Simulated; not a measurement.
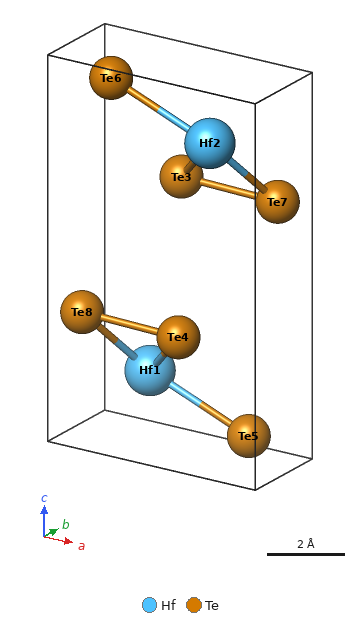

The input geometry of run A (ball-and-stick view of the cell of the calculation, seen slightly off an axis; atoms are numbered from 1 in the order of the input). Near neighbours in the crystal (not all of them lie inside the picture): Hf has 8 Te at 2.93 to 3.19 Å; Te has 2 Hf at 2.95 to 2.97 Å and 2 Te at 2.77 to 3.18 Å; Te has 4 Hf at 2.93 to 3.19 Å.

**Two runs on HfTe3**

System: HfTe3 (P2₁/m, 8 atoms in the cell).
Method of run A: DFT PBE, scalar-relativistic, plane waves, PAW, no spin polarisation.

The structure derives from a Materials Project entry. Text and figures count atoms from 1; the logs count them from 0 in places.

### Input file, run A
```yaml
crystal:
  lattice:
    - [5.9467529013, 0.0, 0.0]
    - [0.0, 3.98450764, 0.0]
    - [-1.4191061618, 0.0, 10.3215976406]
  atoms:
    - { symbol: Hf, position: [0.28725492, 0.75, 0.15902537] }
    - { symbol: Hf, position: [0.71274508, 0.25, 0.84097463] }
    - { symbol: Te, position: [0.43864888, 0.75, 0.6799736] }
    - { symbol: Te, position: [0.56135112, 0.25, 0.3200264] }
    - { symbol: Te, position: [0.76262379, 0.75, 0.04952963] }
    - { symbol: Te, position: [0.23737621, 0.25, 0.95047037] }
    - { symbol: Te, position: [0.9023559, 0.75, 0.67332927] }
    - { symbol: Te, position: [0.0976441, 0.25, 0.32667073] }
basis:
  ecutwfc: 500
  fft_grid_basis: typed
kpoints:
  mp_grid: { grid: [4, 6, 4] }
hamiltonian:
  xc: pbe
  pseudopotentials: { kind: paw }
scf:
  occupations: { method: gaussian, width: 0.05 }
output:
  forces: true
  stress: true
  eigenvalues: true
  bader: true
  write_density: true
  volumetric_format: npy
  elf: true
```

Launched with:
```bash
dft run input.yaml --threads 2 --pin off --max-ram 4096MiB --backend cpu --events-out ev --progress --plain --runs-dir out
```

Hardware: 2 threads of AMD EPYC (Zen 5), 64 GiB of memory available, shared host.

### Output, shortened to warnings, some set-up lines, iterations and results (run A)
```
Basis set: ecut = 500 eV, 6197 PW (Γ), exchange–correlation on 90×60×160 points (8 copies of the dense FFT grid, shifted against one another)
Symmetry: 4 space group operations
k-points: 40 of 96
Initial density: superposition of atomic densities (neutral atoms: chi_scale 0, normalization atom), corrected by the library's trained network
[...]
SCF iter   1: F=—  HF=-73327.315401 eV  |F-HF|=—  |Δ(HF+E_count)|=         —  Δρ=2.84e-3  dr2=2.95e-2  ethr=1.77e-3  ⟨swp⟩=6.1  Hψ=13077  notcnv=0  defer=19
SCF iter   2: F=—  HF=-73327.321092 eV  |F-HF|=—  |Δ(HF+E_count)|=   5.69e-3  Δρ=1.57e-3  dr2=7.79e-3  ethr=1.99e-5  ⟨swp⟩=2.0  Hψ=7281  notcnv=0  defer=321
SCF iter   3: F=—  HF=-73327.319690 eV  |F-HF|=—  |Δ(HF+E_count)|=   1.40e-3  Δρ=6.99e-4  dr2=2.56e-3  ethr=5.26e-6  ⟨swp⟩=2.0  Hψ=6396  notcnv=0  defer=321
SCF iter   4: F=—  HF=-73327.319127 eV  |F-HF|=—  |Δ(HF+E_count)|=   5.63e-4  Δρ=2.83e-4  dr2=5.21e-4  ethr=1.73e-6  ⟨swp⟩=2.0  Hψ=4745  notcnv=0  defer=321
SCF iter   5: F=—  HF=-73327.319034 eV  |F-HF|=—  |Δ(HF+E_count)|=   9.33e-5  Δρ=1.14e-4  dr2=9.62e-5  ethr=3.52e-7  ⟨swp⟩=2.0  Hψ=6127  notcnv=0  defer=321
SCF iter   6: F=—  HF=-73327.318883 eV  |F-HF|=—  |Δ(HF+E_count)|=   1.51e-4  Δρ=5.19e-5  dr2=1.22e-5  ethr=6.50e-8  ⟨swp⟩=2.0  Hψ=4678  notcnv=0  defer=321
SCF iter   7: F=—  HF=-73327.318884 eV  |F-HF|=—  |Δ(HF+E_count)|=   7.18e-7  Δρ=2.37e-5  dr2=2.41e-6  ethr=8.23e-9  ⟨swp⟩=2.0  Hψ=3892  notcnv=0  defer=321
SCF iter   8: F=—  HF=-73327.318884 eV  |F-HF|=—  |Δ(HF+E_count)|=   1.01e-7  Δρ=1.34e-5  dr2=7.44e-7  ethr=1.63e-9  ⟨swp⟩=2.0  Hψ=5317  notcnv=0  defer=321
SCF iter   9: F=—  HF=-73327.318884 eV  |F-HF|=—  |Δ(HF+E_count)|=   4.31e-8  Δρ=4.98e-6  dr2=1.26e-7  ethr=5.02e-10  ⟨swp⟩=2.0  Hψ=4012  notcnv=0  defer=321
SCF iter  10: F=-73327.318884 eV  HF=-73327.318884 eV  |F-HF|=2.65e-9  |Δ(HF+E_count)|=   7.39e-9  Δρ=1.82e-6  dr2=1.03e-8  ethr=6.76e-11  ⟨swp⟩=10.3  Hψ=16094  notcnv=0
SCF 1 converged in 10 iterations: F = -73327.318884 eV  dr2 = 1.03e-8
SCF converged after 10 iterations
Free energy (F): -73327.318884 eV
Harris-Foulkes:  -73327.318884 eV  (|F-HF|=2.65e-9)
Internal energy: -73327.309844 eV  (E = F + TS)
E sigma→0 (E₀):  -73327.314364 eV
Entropy (-TS):   -0.009039 eV (-1.130 meV/atom)
Fermi energy:    10.678409 eV
--- Per-component energies (eV) ---
  E_band       = -1802.294037
  E_kinetic    = 1925.798356
  E_local      = -23747.003815  (includes V_loc(G=0)·N_el)
  E_nonlocal   = -4349.972175
  E_hartree    = 12476.398743
  E_xc         = -1344.617266
  E_vxc        = -1155.971407  (∫ρ·V_xc dr)
  E_paw        = -41827.114650  (= ΣΔE_a)
  E_vpaw       = 572.060299  (= ΣTr[D̂ρ^β])
  E_aug_tail   = -0.000230  (compensation charges beyond the density's cutoff)
  E_ewald      = -16460.798807
  E_smearing   = -0.009039  (= −TS)
  E_closure    = -0.000000  (closes the sum)
  Σ components = -73327.318884   (vs F -73327.318884, Δ=0.00e0)
--- Forces (eV/Å), atoms counted from 1 ---
  atom   1  Hf    -0.02506897    -0.00000000     0.34404113
  atom   2  Hf     0.02506897     0.00000000    -0.34404113
  atom   3  Te    -0.48226366     0.00000000     0.04333268
  atom   4  Te     0.48226366    -0.00000000    -0.04333268
  atom   5  Te     0.00872892     0.00000000     0.32437551
  atom   6  Te    -0.00872892    -0.00000000    -0.32437551
  atom   7  Te     0.47227605    -0.00000000     0.07901955
  atom   8  Te    -0.47227605     0.00000000    -0.07901955
  max |Σ_I F_I| component: 4.16e-17 eV/Å
--- Stress (GPa, compression-positive) ---
        2.283738      -0.000000       0.067996
       -0.000000      -0.588482       0.000000
        0.067996       0.000000       0.594606
  P = ⅓ Tr σ = 0.7633 GPa (7.633 kbar)
--- Bader charges: 8 sites ---
  site symbol  charge [e]  shift [e]
     0     Hf      1.6355     0.0002
     1     Hf      1.6355     0.0002
     2     Te     -0.4270     0.0001
     3     Te     -0.4270     0.0001
     4     Te     -0.7820     0.0001
     5     Te     -0.7820     0.0001
     6     Te     -0.4264     0.0000
     7     Te     -0.4264     0.0000
  estimated error of the sums over rays = 6.6e-4 e
```

Run B used a changed input.

### The two runs side by side

| quantity | run A | run B |
| --- | --- | --- |
| outcome | converged | converged |
| free energy per atom (eV) | −9165.9149 | −9165.7812 |
| energy per atom, smearing taken to zero (eV) | −9165.9143 | −9165.7806 |
| gap on the mesh (eV) | 0.00 | 0.00 |
| pressure (GPa) | 0.76 | 0.77 |
| largest force (eV/Å) | 0.484 | 0.593 |
| SCF iterations | 10 | 11 |
| irreducible k-points | 40 | 40 |
| plane waves at Γ | 6197 | 6197 |
| wall time (shared host) | 35 s | 32 s |

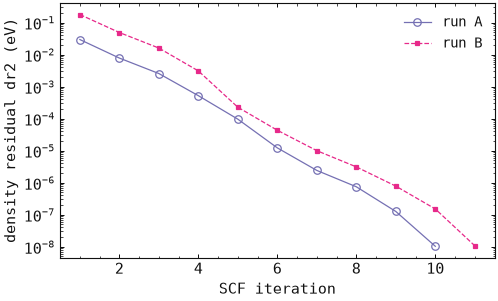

Convergence of the two runs: density residual dr2 against the SCF iteration. Run A takes 10 iterations in all, and run B takes 11.

What was changed in the input?

The change (lines with − go, lines with + come):
```diff
+total_charge: -0.1
-  elf: true
```

The total energies belong to different systems, so their difference says nothing on which is more stable or more accurate. The largest force goes from 0.484 to 0.593 eV/Å. A charged cell is computed with a uniform neutralising background, so its energy and pressure depend on the cell and aren't those of a real crystal. The SCF takes 11 iterations against 10.

### Output, shortened to warnings, some set-up lines, iterations and results (run B)
```
Basis set: ecut = 500 eV, 6197 PW (Γ), exchange–correlation on 90×60×160 points (8 copies of the dense FFT grid, shifted against one another)
Symmetry: 4 space group operations
k-points: 40 of 96
Initial density: superposition of atomic densities (neutral atoms scaled as one to the charged cell's electrons: chi_scale 0, normalization atom), corrected by the library's trained network
[...]
SCF iter   1: F=—  HF=-73326.268784 eV  |F-HF|=—  |Δ(HF+E_count)|=         —  Δρ=4.31e-3  dr2=1.78e-1  ethr=1.77e-3  ⟨swp⟩=6.2  Hψ=13049  notcnv=0  defer=17
SCF iter   2: F=—  HF=-73326.263528 eV  |F-HF|=—  |Δ(HF+E_count)|=   5.26e-3  Δρ=3.42e-3  dr2=4.89e-2  ethr=1.20e-4  ⟨swp⟩=3.0  Hψ=7561  notcnv=0  defer=334
SCF iter   3: F=—  HF=-73326.253657 eV  |F-HF|=—  |Δ(HF+E_count)|=   9.87e-3  Δρ=1.22e-3  dr2=1.60e-2  ethr=3.30e-5  ⟨swp⟩=2.1  Hψ=6456  notcnv=0  defer=334
SCF iter   4: F=—  HF=-73326.250488 eV  |F-HF|=—  |Δ(HF+E_count)|=   3.17e-3  Δρ=4.89e-4  dr2=3.09e-3  ethr=1.08e-5  ⟨swp⟩=2.0  Hψ=4587  notcnv=0  defer=334
SCF iter   5: F=—  HF=-73326.250116 eV  |F-HF|=—  |Δ(HF+E_count)|=   3.72e-4  Δρ=2.12e-4  dr2=2.27e-4  ethr=2.08e-6  ⟨swp⟩=2.4  Hψ=4792  notcnv=0  defer=334
SCF iter   6: F=—  HF=-73326.250098 eV  |F-HF|=—  |Δ(HF+E_count)|=   1.83e-5  Δρ=9.93e-5  dr2=4.33e-5  ethr=1.53e-7  ⟨swp⟩=2.0  Hψ=4663  notcnv=0  defer=334
SCF iter   7: F=—  HF=-73326.249973 eV  |F-HF|=—  |Δ(HF+E_count)|=   1.25e-4  Δρ=4.55e-5  dr2=9.98e-6  ethr=2.92e-8  ⟨swp⟩=2.9  Hψ=6471  notcnv=0  defer=334
SCF iter   8: F=—  HF=-73326.249972 eV  |F-HF|=—  |Δ(HF+E_count)|=   2.51e-7  Δρ=2.36e-5  dr2=3.11e-6  ethr=6.74e-9  ⟨swp⟩=2.0  Hψ=4212  notcnv=0  defer=334
SCF iter   9: F=—  HF=-73326.249972 eV  |F-HF|=—  |Δ(HF+E_count)|=   4.04e-7  Δρ=1.26e-5  dr2=7.80e-7  ethr=2.10e-9  ⟨swp⟩=2.2  Hψ=5123  notcnv=0  defer=334
SCF iter  10: F=—  HF=-73326.249972 eV  |F-HF|=—  |Δ(HF+E_count)|=   6.74e-8  Δρ=6.00e-6  dr2=1.51e-7  ethr=5.26e-10  ⟨swp⟩=3.0  Hψ=6266  notcnv=0  defer=334
SCF iter  11: F=-73326.249972 eV  HF=-73326.249972 eV  |F-HF|=2.07e-9  |Δ(HF+E_count)|=   1.18e-8  Δρ=1.70e-6  dr2=1.07e-8  ethr=6.75e-11  ⟨swp⟩=10.5  Hψ=15443  notcnv=0
SCF 1 converged in 11 iterations: F = -73326.249972 eV  dr2 = 1.07e-8
SCF converged after 11 iterations
Free energy (F): -73326.249972 eV
Harris-Foulkes:  -73326.249972 eV  (|F-HF|=2.07e-9)
Internal energy: -73326.240294 eV  (E = F + TS)
E sigma→0 (E₀):  -73326.245133 eV
Entropy (-TS):   -0.009677 eV (-1.210 meV/atom)
Fermi energy:    10.699359 eV
--- Per-component energies (eV) ---
  E_band       = -1800.617777
  E_kinetic    = 1927.320993
  E_local      = -23747.368474  (includes V_loc(G=0)·N_el)
  E_nonlocal   = -4349.842843
  E_hartree    = 12477.333915
  E_xc         = -1345.683506
  E_vxc        = -1157.365334  (∫ρ·V_xc dr)
  E_paw        = -41827.201342  (= ΣΔE_a)
  E_vpaw       = 571.960750  (= ΣTr[D̂ρ^β])
  E_aug_tail   = -0.000230  (compensation charges beyond the density's cutoff)
  E_ewald      = -16460.798807
  E_smearing   = -0.009677  (= −TS)
  E_closure    = -0.000000  (closes the sum)
  E_deformation_potential = -1.620575  (in the stress; not in F)
  Σ components = -73326.249972   (vs F -73326.249972, Δ=0.00e0)
--- Forces (eV/Å), atoms counted from 1 ---
  atom   1  Hf    -0.02361791     0.00000000     0.34673964
  atom   2  Hf     0.02361791    -0.00000000    -0.34673964
  atom   3  Te    -0.59187810     0.00000000     0.03979108
  atom   4  Te     0.59187810    -0.00000000    -0.03979108
  atom   5  Te     0.00922121     0.00000000     0.29520436
  atom   6  Te    -0.00922121    -0.00000000    -0.29520436
  atom   7  Te     0.58664707    -0.00000000     0.07637346
  atom   8  Te    -0.58664707     0.00000000    -0.07637346
  max |Σ_I F_I| component: 0.00e0 eV/Å
--- Stress (GPa, compression-positive) ---
        2.413555      -0.000000       0.065066
       -0.000000      -0.648461       0.000000
        0.065067       0.000000       0.534988
  P = ⅓ Tr σ = 0.7667 GPa (7.667 kbar)
--- Bader charges: 8 sites ---
  site symbol  charge [e]  shift [e]
     0     Hf      1.6282     0.0002
     1     Hf      1.6282     0.0002
     2     Te     -0.4419     0.0001
     3     Te     -0.4419     0.0001
     4     Te     -0.7928     0.0001
     5     Te     -0.7928     0.0001
     6     Te     -0.4435     0.0000
     7     Te     -0.4435     0.0000
  estimated error of the sums over rays = 6.6e-4 e
```

For both runs: Spin–orbit coupling is left out, which matters for Hf.
